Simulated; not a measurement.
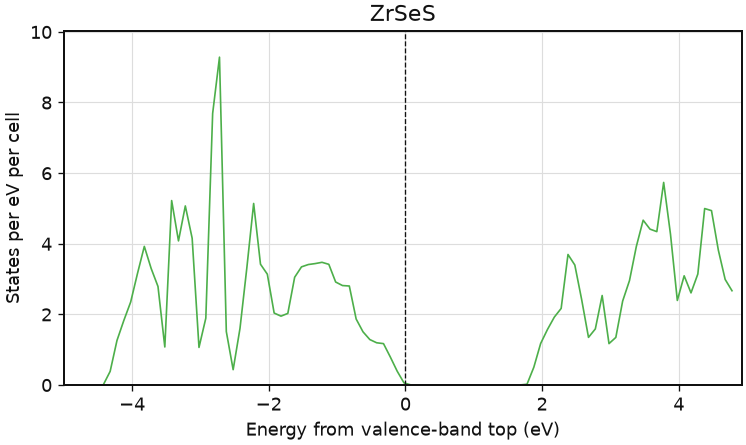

Density of states. Energies are counted from the top of the valence band.

System: ZrSeS, space group P3m1, 3 atoms in the cell.

Space group P3m1 (No. 156). a = 3.750 Å, b = 3.750 Å, c = 6.235 Å, α = 90.00°, β = 90.00°, γ = 120.00°
```tsv
atom	site	symmetry	x	y	z
Zr	1a	3m.	0.0000	0.0000	0.0125
Se	1c	3m.	0.6667	0.3333	0.7534
S	1b	3m.	0.3333	0.6667	0.2341
```

Level of theory: PBEsol, Zr d U = 6 eV, all-electron LAPW, no spin polarisation, no spin-orbit coupling, 8×8×5 k mesh in the self-consistent step.

### Is there a gap at the Fermi level, and how wide?

There is a gap; over the k points computed it is 1.80 eV.

### Where is the tallest peak of the filled states in the window?

Within the window shown, the tallest peak of the filled states lies 2.7 eV under the valence-band top, at about 9.3 states per eV and cell.

The density of states comes from the program's own step for it, whose mesh and broadening can differ from those of the self-consistent step. U is the effective U less J, on atomic orbitals that reach past the spheres. An odd mesh through Γ misses points on the zone boundary, where band edges often lie. Spin-orbit coupling is left out, which matters for Se. The cell is at 3 GPa in this functional. The cell comes from a database of computed structures, and whether it is the stable form of this composition wasn't checked.

Run time: the run behind this (3 atoms in its input) took 27 s (wall time) on 2 threads of Intel Xeon Platinum 8259CL (Skylake/Cascade Lake). Launch command: `dft run input.yaml --threads 2 --pin off --max-ram 8192MiB --backend cpu --events-out ev --progress --plain --runs-dir out`. The host was shared with other jobs. The program was a development build.
